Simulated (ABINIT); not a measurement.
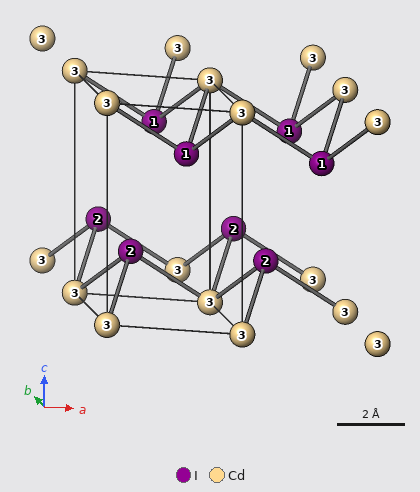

Figure 1. The structure (ball-and-stick view of the cell of the calculation, repeated 2 × 2 × 1, seen slightly off an axis; atoms are numbered from 1 in the order of the input). Near neighbours in the crystal (not all of them lie inside the picture): I has 3 Cd at 2.99 Å; Cd has 6 I at 2.99 Å.

CdI₂: oneshot calculation (part 1 of 4)

System: CdI₂ (3 atoms in the cell).
Method: Kohn-Sham DFT of a periodic cell, PBE, PseudoDojo NC SR PBE v0.4.1 standard, no spin polarisation (ABINIT 10.8.3).

The structure derives from an entry of the Crystallography Open Database.

### Input
```
# Datasets
ndtset 3

# Pseudopotentials
pp_dirpath "./"
pseudos "I.upf, Cd.upf"

# Structure
acell 4.244 4.244 6.859 Angstrom
rprim
     1.0000000000     0.0000000000     0.0000000000
    -0.5000000000     0.8660254038     0.0000000000
     0.0000000000     0.0000000000     1.0000000000
ntypat 2
znucl 53 48
natom 3
typat 1 1 2
xred
            2/3            1/3   0.7508000000
            1/3            2/3   0.2492000000
            0.0            0.0            0.0

# Plane-wave basis
ecut 53.0

# k points
kptopt 1
ngkpt 4 4 2
nshiftk 1
shiftk 0.0 0.0 0.0
istwfk *1

# Exchange and correlation
ixc 11

# Bands and occupations
occopt 1

# SCF cycle
nstep 80
diemac 6.0

# Output
iomode 3
prteig 0
prtebands 0

# Dataset 1: ground state
nband1 17
tolvrs1 1.0e-12
prtden1 1
prtwf1 0

# Dataset 2: empty bands at fixed density
iscf2 -2
getden2 1
nband2 29
nbdbuf2 4
tolwfr2 1.0e-12
nstep2 120
prtden2 0

# Dataset 3: self-energy
optdriver3 4
getwfk3 2
nband3 25
ecutsigx3 53.0
ecutwfn3 53.0
symsigma3 1
gwcalctyp3 15
ixc_sigma3 41
getden3 1
fftgw3 01
gw_qprange3 -21
```

Launched with:
```bash
abinit run.abi > log 2>&1
```

### The program's output
```
.Version 10.8.3 of ABINIT
 DATASET    1 : space group P-3 m 1 (#164); Bravais hP (primitive hexag.)
================================================================================
 Values of the parameters that define the memory need for DATASET  1.
     intxc =       0    ionmov =       0      iscf =       7    lmnmax =       6
     lnmax =       6     mgfft =      90  mpssoang =       3    mqgrid =    4248
     natom =       3  nloc_mem =       1    nspden =       1   nspinor =       1
    nsppol =       1      nsym =      12    n1xccc =    2501    ntypat =       2
    occopt =       1   xclevel =       2
       mpw =       13360          nfft =      262440          nkpt =           8
================================================================================
================================================================================

 DATASET    2 : space group P-3 m 1 (#164); Bravais hP (primitive hexag.)
================================================================================
 Values of the parameters that define the memory need for DATASET  2.
     intxc =       0    ionmov =       0      iscf =      -2    lmnmax =       6
     lnmax =       6     mgfft =      90  mpssoang =       3    mqgrid =    4248
     natom =       3  nloc_mem =       1    nspden =       1   nspinor =       1
    nsppol =       1      nsym =      12    n1xccc =    2501    ntypat =       2
    occopt =       1   xclevel =       2
       mpw =       13360          nfft =      262440          nkpt =           8
================================================================================
================================================================================

 DATASET    3 : space group P-3 m 1 (#164); Bravais hP (primitive hexag.)
================================================================================
 Values of the parameters that define the memory need for DATASET  3.
     intxc =       0    ionmov =       0      iscf =       7    lmnmax =       6
     lnmax =       6     mgfft =      90  mpssoang =       3    mqgrid =    4248
     natom =       3  nloc_mem =       1    nspden =       1   nspinor =       1
    nsppol =       1      nsym =      12    n1xccc =    2501    ntypat =       2
    occopt =       1   xclevel =       2
       mpw =       13360          nfft =      262440          nkpt =           8
================================================================================
================================================================================

--------------------------------------------------------------------------------
------------- Echo of variables that govern the present computation ------------
--------------------------------------------------------------------------------
 -outvars: echo values of preprocessed input variables --------
            acell      8.0199976784E+00  8.0199976784E+00  1.2961631498E+01 Bohr
              amu      1.26904470E+02  1.12411000E+02
           diemac      6.00000000E+00
             ecut      5.30000000E+01 Hartree
         ecutsigx1     0.00000000E+00 Hartree
         ecutsigx2     0.00000000E+00 Hartree
         ecutsigx3     5.30000000E+01 Hartree
          ecutwfn1     0.00000000E+00 Hartree
          ecutwfn2     0.00000000E+00 Hartree
          ecutwfn3     5.30000000E+01 Hartree
            fftgw1         21
            fftgw2         21
            fftgw3          1
           getden1          0
           getden2          1
           getden3          1
           getwfk1          0
           getwfk2          0
           getwfk3          2
        gwcalctyp1          0
        gwcalctyp2          0
        gwcalctyp3         15
       gw_qprange1          0
       gw_qprange2          0
       gw_qprange3        -21
             iscf1          7
             iscf2         -2
             iscf3          7
              ixc          11
        ixc_sigma1          1
        ixc_sigma2          1
        ixc_sigma3         41
           jdtset        1    2    3
         kptrlatt        4    0    0      0    4    0      0    0    2
          kptrlen      2.59232630E+01
            natom           3
            nband1         17
            nband2         29
            nband3         25
          nbandhf          17
           nbdbuf1          0
           nbdbuf2          4
           nbdbuf3          0
           ndtset           3
            ngfft          54      54      90
             nkpt           8
           nkpthf          32
          npwsigx1          0
          npwsigx2          0
          npwsigx3      13261
            nstep1         80
            nstep2        120
            nstep3         80
             nsym          12
           ntypat           2
        optdriver1          0
        optdriver2          0
        optdriver3          4
           prtden1          1
           prtden2          0
           prtden3          1
        prtebands           0
           prteig           0
            prtwf1          0
            prtwf2          1
            prtwf3          1
            rprim      1.0000000000E+00  0.0000000000E+00  0.0000000000E+00
                      -5.0000000000E-01  8.6602540380E-01  0.0000000000E+00
                       0.0000000000E+00  0.0000000000E+00  1.0000000000E+00
          spgroup         164
           tolvrs1     1.00000000E-12
           tolvrs2     0.00000000E+00
           tolvrs3     0.00000000E+00
           tolwfr1     0.00000000E+00
           tolwfr2     1.00000000E-12
           tolwfr3     0.00000000E+00
            typat      1  1  2
          usefock1          0
          usefock2          0
          usefock3          1
           xangst      2.1220000000E+00  1.2251372712E+00  5.1497372000E+00
                      -1.9581217477E-19  2.4502745425E+00  1.7092628000E+00
                       0.0000000000E+00  0.0000000000E+00  0.0000000000E+00
            xcart      4.0099988392E+00  2.3151739093E+00  9.7315929284E+00
                      -3.7003138244E-19  4.6303478186E+00  3.2300385692E+00
                       0.0000000000E+00  0.0000000000E+00  0.0000000000E+00
             xred      6.6666666667E-01  3.3333333333E-01  7.5080000000E-01
                       3.3333333333E-01  6.6666666667E-01  2.4920000000E-01
                       0.0000000000E+00  0.0000000000E+00  0.0000000000E+00
            znucl       53.00000   48.00000

================================================================================

 chkinp: Checking input parameters for consistency, jdtset=   1.

 chkinp: Checking input parameters for consistency, jdtset=   2.

 chkinp: Checking input parameters for consistency, jdtset=   3.

================================================================================
== DATASET  1 ==================================================================

--- !DatasetInfo
iteration_state: {dtset: 1, }
dimensions: {natom: 3, nkpt: 8, mband: 17, nsppol: 1, nspinor: 1, nspden: 1, mpw: 13360, }
cutoff_energies: {ecut:  53.0, pawecutdg:  -1.0, }
electrons: {nelect:   3.40000000E+01, charge:   0.00000000E+00, occopt:   1.00000000E+00, tsmear:   1.00000000E-02, }
meta: {optdriver: 0, ionmov: 0, optcell: 0, iscf: 7, paral_kgb: 0, }
...

 Exchange-correlation functional for the present dataset will be:
  GGA: Perdew-Burke-Ernzerhof functional - ixc=11
  J.P.Perdew, K.Burke, M.Ernzerhof, PRL 77, 3865 (1996)

 Real(R)+Recip(G) space primitive vectors, cartesian coordinates (Bohr,Bohr^-1):
 R(1)=  8.0199977  0.0000000  0.0000000  G(1)=  0.1246883  0.0719888  0.0000000
 R(2)= -4.0099988  6.9455217  0.0000000  G(2)=  0.0000000  0.1439777  0.0000000
 R(3)=  0.0000000  0.0000000 12.9616315  G(3)=  0.0000000  0.0000000  0.0771508
 Unit cell volume ucvol=  7.2200264E+02 bohr^3
 Angles (23,13,12)=  9.00000000E+01  9.00000000E+01  1.20000000E+02 degrees

 getcut: wavevector=  0.0000  0.0000  0.0000  ngfft=  54  54  90
         ecut(hartree)=     53.000   => boxcut(ratio)=   2.05502

--- Pseudopotential description ------------------------------------------------
- pspini: atom type   1  psp file is ./I.upf
  53.00000   7.00000  171031                  znucl, zion, pspdat
12 -101130 2 -1 1196                          pspcod,pspxc,lmax,lloc,mmax
     nproj     2     2     2

- pspini: atom type   2  psp file is ./Cd.upf
  48.00000  20.00000  171031                  znucl, zion, pspdat
12 -101130 2 -1 1368                          pspcod,pspxc,lmax,lloc,mmax
     nproj     2     2     2

   2.09119283E+03                                ecore*ucvol(ha*bohr**3)
--------------------------------------------------------------------------------

================================================================================

--- !BeginCycle
iteration_state: {dtset: 1, }
solver: {iscf: 7, nstep: 80, nline: 4, wfoptalg: 0, }
tolerances: {tolvrs: 1.00E-12, }
...

     iter   Etot(hartree)      deltaE(h)  residm     vres2
 ETOT  1  -187.43511831438    -1.874E+02 9.681E-01 1.381E+05
 ETOT  2  -185.62948386665     1.806E+00 5.306E-01 3.293E+05
 ETOT  3  -197.91542330467    -1.229E+01 1.133E-01 5.791E+04
 ETOT  4  -200.61161516134    -2.696E+00 1.444E-01 1.068E+04
 ETOT  5  -200.78574851254    -1.741E-01 6.693E-02 9.070E+03
 ETOT  6  -200.86135488046    -7.561E-02 9.698E-02 7.932E+03
 ETOT  7  -201.09875790198    -2.374E-01 1.803E-03 3.987E+03
 ETOT  8  -201.13211784007    -3.336E-02 6.825E-05 3.024E+03
 ETOT  9  -201.18320981638    -5.109E-02 3.343E-04 1.877E+03
 ETOT 10  -201.27061953696    -8.741E-02 5.480E-03 1.663E+00
 ETOT 11  -201.27074838391    -1.288E-04 1.961E-05 4.246E+00
 ETOT 12  -201.27086846191    -1.201E-04 2.431E-06 1.354E-01
 ETOT 13  -201.27087219369    -3.732E-06 1.607E-07 3.249E-02
 ETOT 14  -201.27087310738    -9.137E-07 2.588E-08 8.468E-04
 ETOT 15  -201.27087315464    -4.726E-08 1.580E-09 7.428E-05
 ETOT 16  -201.27087315671    -2.070E-09 1.330E-10 3.143E-06
 ETOT 17  -201.27087315683    -1.261E-10 4.739E-12 1.035E-07
 ETOT 18  -201.27087315684    -3.666E-12 8.906E-13 1.804E-09
 ETOT 19  -201.27087315684    -3.553E-12 3.981E-14 5.662E-10
 ETOT 20  -201.27087315685    -1.313E-11 8.087E-15 2.686E-11
 ETOT 21  -201.27087315685     7.191E-12 6.080E-16 1.074E-12
 ETOT 22  -201.27087315685    -3.155E-12 6.695E-17 1.446E-13

 At SCF step   22       vres2   =  1.45E-13 < tolvrs=  1.00E-12 =>converged.

 Cartesian components of stress tensor (hartree/bohr^3)
  sigma(1 1)= -7.04319319E-05  sigma(3 2)=  0.00000000E+00
  sigma(2 2)= -7.04319320E-05  sigma(3 1)=  0.00000000E+00
  sigma(3 3)= -6.28642262E-05  sigma(2 1)=  0.00000000E+00

--- !ResultsGS
iteration_state: {dtset: 1, }
comment   : Summary of ground state results
lattice_vectors:
- [  8.0199977,   0.0000000,   0.0000000, ]
- [ -4.0099988,   6.9455217,   0.0000000, ]
- [  0.0000000,   0.0000000,  12.9616315, ]
lattice_lengths: [   8.02000,    8.02000,   12.96163, ]
lattice_angles: [ 90.000,  90.000, 120.000, ] # degrees, (23, 13, 12)
lattice_volume:   7.2200264E+02
convergence: {deltae: -3.155E-12, res2:  1.446E-13, residm:  6.695E-17, diffor: null, }
etotal    :  -2.01270873E+02
entropy   :   0.00000000E+00
fermie    :   8.90980162E-02
cartesian_stress_tensor: # hartree/bohr^3
- [ -7.04319319E-05,   0.00000000E+00,   0.00000000E+00, ]
- [  0.00000000E+00,  -7.04319320E-05,   0.00000000E+00, ]
- [  0.00000000E+00,   0.00000000E+00,  -6.28642262E-05, ]
pressure_GPa:   1.9980E+00
xred      :
- [  6.6667E-01,   3.3333E-01,   7.5080E-01,  I]
- [  3.3333E-01,   6.6667E-01,   2.4920E-01,  I]
- [  0.0000E+00,   0.0000E+00,   0.0000E+00, Cd]
cartesian_forces: # hartree/bohr
- [ -4.47655196E-29,  -2.58453848E-29,  -2.46103139E-03, ]
- [  8.95310392E-29,   5.16907696E-29,   2.46103139E-03, ]
- [ -4.47655196E-29,  -2.58453848E-29,  -0.00000000E+00, ]
force_length_stats: {min:   5.16907696E-29, max:   2.46103139E-03, mean:   1.64068760E-03, }
...

 Integrated electronic density in atomic spheres:
 ------------------------------------------------
 Atom  Sphere_radius  Integrated_density
    1        2.00000          2.88245814
    2        2.00000          2.88245814
    3        2.00000         17.14701457
================================================================================

 ----iterations are completed or convergence reached----

 Mean square residual over all n,k,spin=   14.326E-19; max=  66.948E-18
 reduced coordinates (array xred) for    3 atoms
       0.666666666667      0.333333333333      0.750800000000
       0.333333333333      0.666666666667      0.249200000000
       0.000000000000      0.000000000000      0.000000000000
 rms dE/dt=  1.5037E-02; max dE/dt=  3.1899E-02; dE/dt below (all hartree)
    1       0.000000000000      0.000000000000      0.031898982022
    2      -0.000000000000      0.000000000000     -0.031898982022
    3       0.000000000000      0.000000000000      0.000000000000

 cartesian coordinates (angstrom) at end:
    1      2.12200000000000     1.22513727124240     5.14973720000000
    2     -0.00000000000000     2.45027454248480     1.70926280000000
    3      0.00000000000000     0.00000000000000     0.00000000000000

 cartesian forces (hartree/bohr) at end:
    1     -0.00000000000000    -0.00000000000000    -0.00246103139317
    2      0.00000000000000     0.00000000000000     0.00246103139317
    3     -0.00000000000000    -0.00000000000000    -0.00000000000000
 frms,max,avg= 1.1601413E-03 2.4610314E-03   0.000E+00  0.000E+00  0.000E+00 h/b

 cartesian forces (eV/Angstrom) at end:
    1     -0.00000000000000    -0.00000000000000    -0.12655132244661
    2      0.00000000000000     0.00000000000000     0.12655132244661
    3     -0.00000000000000    -0.00000000000000    -0.00000000000000
 frms,max,avg= 5.9656866E-02 1.2655132E-01   0.000E+00  0.000E+00  0.000E+00 e/A
 length scales=  8.019997678353  8.019997678353 12.961631497601 bohr
              =  4.244000000000  4.244000000000  6.859000000000 angstroms
 Fermi (or HOMO) energy (hartree) =   0.08910   Average Vxc (hartree)=  -0.31888
 Eigenvalues (hartree) for nkpt=   8  k points:
 kpt#   1, nband= 17, wtk=  0.03125, kpt=  0.0000  0.0000  0.0000 (reduced coord)
  -3.64193   -2.21110   -2.21110   -2.21098   -0.35608   -0.32994   -0.18978   -0.18978
  -0.18554   -0.18243   -0.18243   -0.04818    0.07806    0.07806    0.08371    0.08371
   0.08456
 prteigrs : prtvol=0 or 1, do not print more k-points.

--- !EnergyTerms
iteration_state     : {dtset: 1, }
comment             : Components of total free energy in Hartree
kinetic             :  6.78858162831760E+01
hartree             :  8.64744104534487E+01
xc                  : -3.21988146872692E+01
Ewald energy        : -8.96367172707574E+01
psp_core            :  2.89637835920121E+00
local_psp           : -2.44760650393209E+02
non_local_psp       :  8.06870409855968E+00
total_energy        : -2.01270873156850E+02
total_energy_eV     : -5.47685946953691E+03
band_energy         : -2.33654712491716E+01
...

 Cartesian components of stress tensor (hartree/bohr^3)
  sigma(1 1)= -7.04319319E-05  sigma(3 2)=  0.00000000E+00
  sigma(2 2)= -7.04319320E-05  sigma(3 1)=  0.00000000E+00
  sigma(3 3)= -6.28642262E-05  sigma(2 1)=  0.00000000E+00

-Cartesian components of stress tensor (GPa)         [Pressure=  1.9980E+00 GPa]
- sigma(1 1)= -2.07217898E+00  sigma(3 2)=  0.00000000E+00
- sigma(2 2)= -2.07217898E+00  sigma(3 1)=  0.00000000E+00
- sigma(3 3)= -1.84952939E+00  sigma(2 1)=  0.00000000E+00

================================================================================
== DATASET  2 ==================================================================

--- !DatasetInfo
iteration_state: {dtset: 2, }
dimensions: {natom: 3, nkpt: 8, mband: 29, nsppol: 1, nspinor: 1, nspden: 1, mpw: 13360, }
cutoff_energies: {ecut:  53.0, pawecutdg:  -1.0, }
electrons: {nelect:   3.40000000E+01, charge:   0.00000000E+00, occopt:   1.00000000E+00, tsmear:   1.00000000E-02, }
meta: {optdriver: 0, ionmov: 0, optcell: 0, iscf: -2, paral_kgb: 0, }
...

 mkfilename : getden/=0, take file _DEN from output of DATASET   1.

 Exchange-correlation functional for the present dataset will be:
  GGA: Perdew-Burke-Ernzerhof functional - ixc=11
  J.P.Perdew, K.Burke, M.Ernzerhof, PRL 77, 3865 (1996)
```

A run of the ABINIT calculation behind this (3 atoms in its input) needed 7.4 min (wall time) on one thread of Arm Neoverse V1. The host was shared, so the time is rough.
